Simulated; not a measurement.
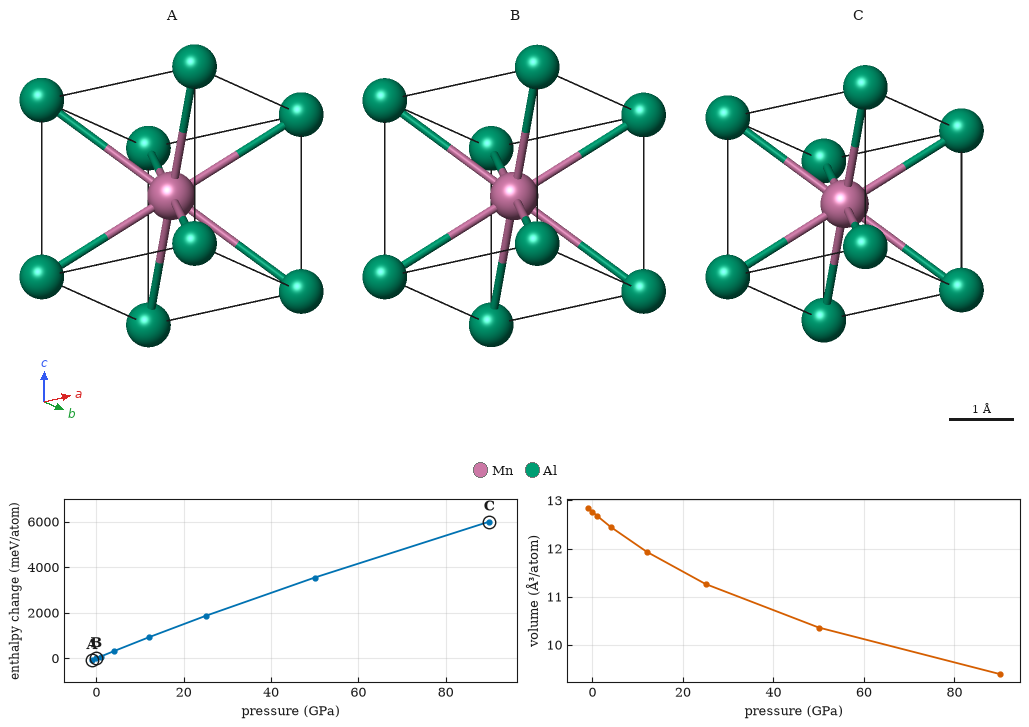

Members of a series of calculations on solid MnAl (set up in Pm-3m), marked on the first curve. Style: ball-and-stick. Shown: the cell of the calculation, from a free direction.

These are results of DFT PBE, scalar-relativistic, plane waves, PAW, not measurements. Set-up: plane-wave cutoff 420 eV; occupations gaussian; smearing width 0.1 eV; collinear spin. The k-mesh is chosen for each cell (14×14×14, 16×16×16).

> How does the crystal respond to pressure?

The structure is relaxed at several pressures. A (pressure −1.0 GPa): enthalpy change −79.9 meV/atom, volume 12.85 Å³ per atom. B (pressure 0.0 GPa): enthalpy change 0.0 meV/atom, volume 12.76 Å³ per atom. C (pressure 90.0 GPa): enthalpy change 6004 meV/atom, volume 9.39 Å³ per atom. The rest compares A with C. Cell: a = b = c 2.951 → 2.658 Å (−9.9 %). Volume −26.9 %. Near-neighbour distances before and after: Al–Mn 2.556 → 2.302 Å.

Run times: 8 of the runs behind this (inputs of 2 atoms) took 12 to 30 s of wall time each (median 23 s), on one thread of Intel Xeon 6975P-C (Granite Rapids), where recorded. For example: PBE cell relaxation, 12 s. Some hosts were shared, so the times are rough. The program was a development build.
